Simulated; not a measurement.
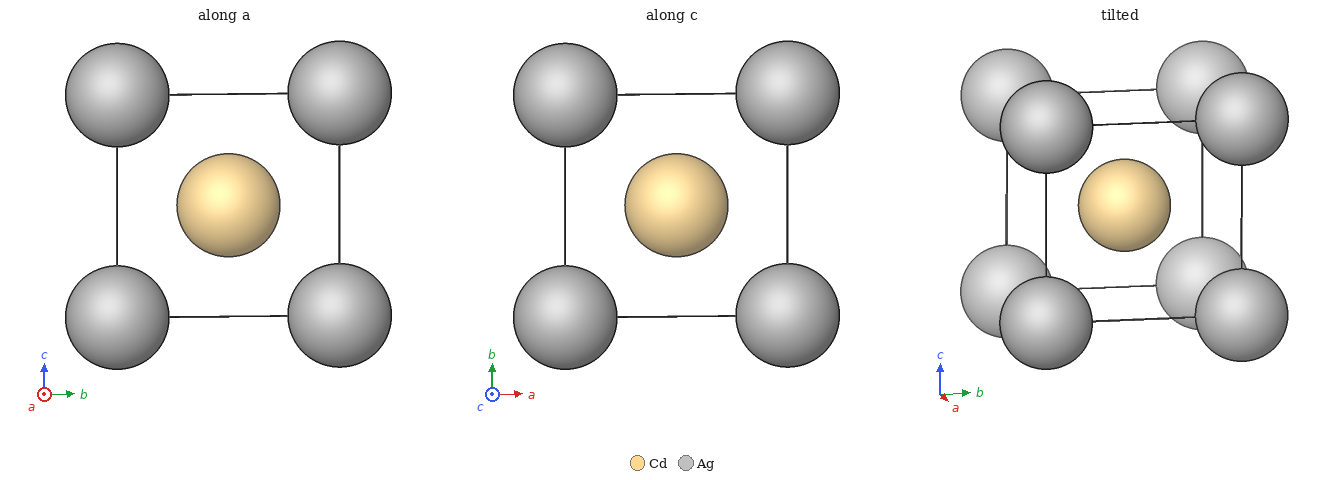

The figure gives a spheres-only picture of the atoms, viewed along the a axis, along the c axis and slightly off an axis. The edges of the unit cell are marked.

- The formula is CdAg.
- Strictly the space group is R-3m (No. 166, within 0.01 Å). It is a distorted form of a primitive cubic structure, space group Pm-3m (No. 221) within 0.25 Å: caesium chloride (CsCl, B2) type.
- Atoms per cell: 2 (1 Cd, 1 Ag).
- Cd bonds to eight Ag in a cubic arrangement. The neighbours of Ag are eight Cd in a cubic arrangement.

Origin of the cell: a structure as deposited in the Crystallography Open Database. The cell was then strained or its atoms displaced on purpose. The program was used for an electronic-structure calculation on it.

The run behind this (2 atoms in its input) took 22 s (wall time) on one thread of Arm Neoverse V1, with a peak memory of 0.66 GiB. The host was shared with other jobs. The program was a development build.
